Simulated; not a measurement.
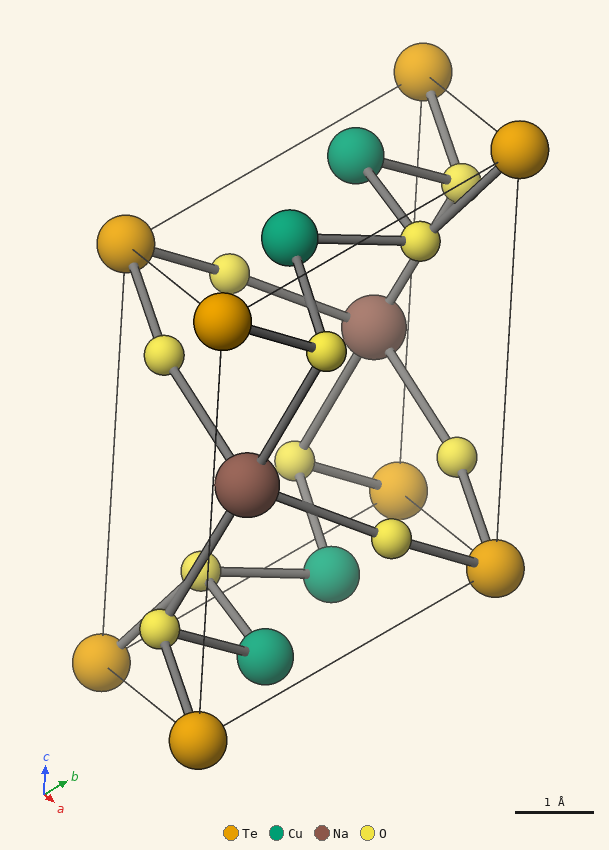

The image is a ball-and-stick drawing of a crystal, viewed slightly off an axis. Lines trace the edges of the simulation cell.

```
CELL_PARAMETERS angstrom
2.84417 4.32420 0.00000
2.84417 -4.32420 0.00000
2.38320 0.00000 -5.41881
ATOMIC_POSITIONS crystal
Te 0.00000 0.00000 0.00000
Cu 0.66475 0.33525 0.00000
Cu 0.33525 0.66475 0.00000
Na 0.18392 0.81608 0.50000
Na 0.81608 0.18392 0.50000
O 0.35680 0.03040 0.78790
O 0.96960 0.64320 0.21210
O 0.64320 0.96960 0.21210
O 0.03040 0.35680 0.78790
O 0.75740 0.75740 0.83600
O 0.24260 0.24260 0.16400
```

Setup: DFT, PAW plane waves, PBE; 420 eV cutoff, k-points on a 4×4×4 grid, Fermi-Dirac smearing of 0.1 eV, collinear spins.

> Give the magnetic order and the moments.

In the lowest state found: antiferromagnetic (within this cell). Site moments: 1 Cu +0.6 μB and 1 Cu −0.6 μB. The net spin moment of the whole cell is 0.0 μB.

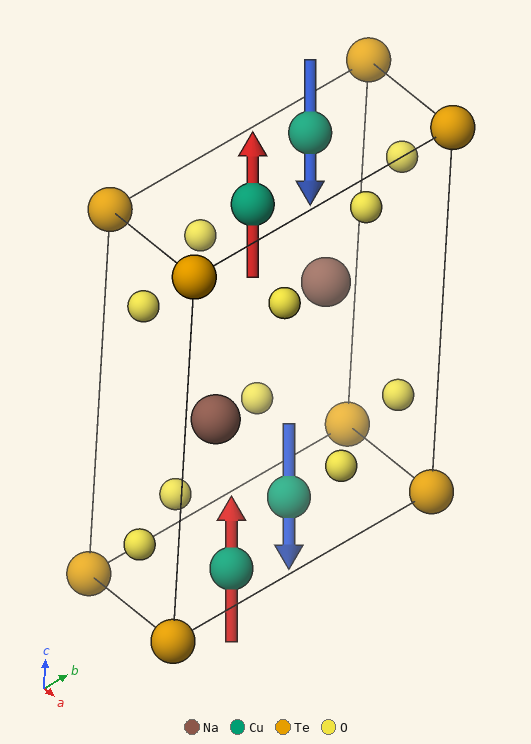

Arrows are the site magnetic moments above 0.25 μB (those induced on non-metal atoms are left out); longer means larger, and red and blue are up and down (without spin-orbit coupling the axis itself is arbitrary).

The structure is a measured structure from the Crystallography Open Database, scaled to 99.1 % of the listed volume; no relaxation was done. A calculation with the program used it as input.

At this level of theory the cell isn't at rest (compressed, at 7 GPa), so its distances can differ from those at equilibrium, the more so the softer the solid, and its magnetic state may change on relaxation.

Time and hardware: the run behind this (11 atoms in its input) took 82 s (wall time) on 2 threads (processor not recorded). The program was a development build.
